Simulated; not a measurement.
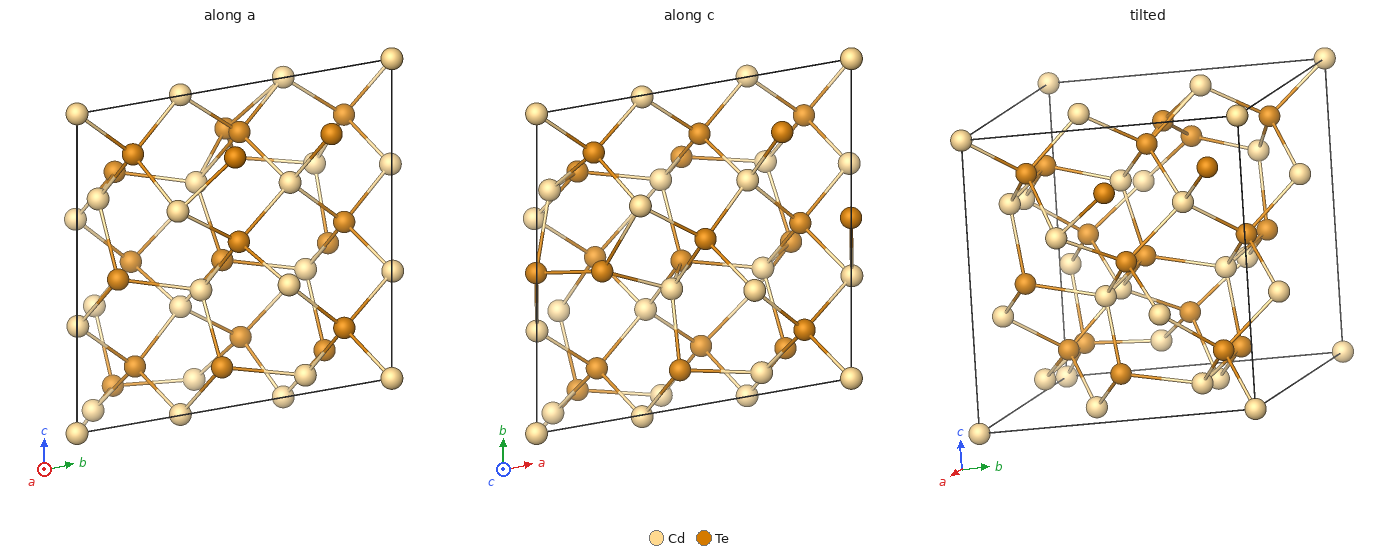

We look at a ball-and-stick model of the crystal along the a axis, along the c axis and slightly off an axis. The outline marks the simulation cell. Cell: a = 11.152 Å, b = 11.152 Å, c = 11.152 Å, α = 77.96°, β = 77.96°, γ = 77.96°.

It has the composition Cd18Te19. No point symmetry survives, so the space group is P1. One cell contains 18 Cd, 19 Te, 37 atoms in all. The bonds build a three-dimensional framework.

The structure comes from a structure listed in the Materials Project, repeated into a supercell with a point defect put in. Earlier steps of the study, as a rule a relaxation of our own, may have changed the cell and positions, so they can lie some per cent off the listed ones. It was set up as input for a calculation with the program.

The PBE relaxation behind this was stopped at its time limit after 9.4 min of wall time on 4 threads of Intel Xeon at 2.5 GHz (Skylake/Cascade Lake). Shared host; development build.
